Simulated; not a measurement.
Li2CN2 (space group I4/mmm, No. 139). Coordinates: a calculation's input that goes back to an entry of the Crystallography Open Database (an earlier step may have relaxed or displaced it).

```cif
data_structure
_symmetry_space_group_name_H-M 'I4/mmm'
_symmetry_Int_Tables_number 139
_cell_length_a 3.6564
_cell_length_b 3.6564
_cell_length_c 8.7038
_cell_angle_alpha 90.000
_cell_angle_beta 90.000
_cell_angle_gamma 90.000
_cell_volume 116.36
loop_
_atom_site_label
_atom_site_type_symbol
_atom_site_symmetry_multiplicity
_atom_site_Wyckoff_symbol
_atom_site_fract_x
_atom_site_fract_y
_atom_site_fract_z
_atom_site_occupancy
Li1 Li 4 d 0.00000 0.50000 0.25000 1
C1 C 2 a 0.00000 0.00000 0.00000 1
N1 N 4 e 0.00000 0.00000 0.14107 1
```

Bonds are taken as C–N below 1.4 Å and Li–N below 2.3 Å. The graph is simplified in the usual way: terminal and isolated atoms are pruned, two-connected atoms become edges.

What net does this leave?

The result is a binodal (4,5)-connected, three-periodic net: Li is a 4-connected node; N is a 5-connected node, in the ratio 1:1. C becomes part of the edges. It is the tcs net, known from the Cr-Si framework of the ThCr2Si2 type with its Si-Si bonds. It is a single net, without interpenetration.

| node | links | point symbol | coordination sequence |
| --- | --- | --- | --- |
| Li | 4 | 4⁴·6² | 4 12 26 40 64 98 |
| N | 5 | 4⁴·6⁶ | 5 12 24 44 65 90 |

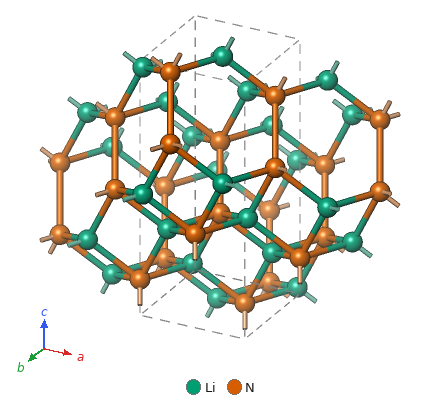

Nodes are coloured by topological kind. Edges to nodes outside the piece are drawn as stubs.

Time and hardware: the r2SCAN single point behind this (5 atoms in its input) took 75 s on one thread (processor not recorded). The command was `dft run input.yaml --threads 1 --pin off --max-ram 2560MiB --backend cpu --events-out ev --progress --plain --runs-dir out`. The program was a development build.
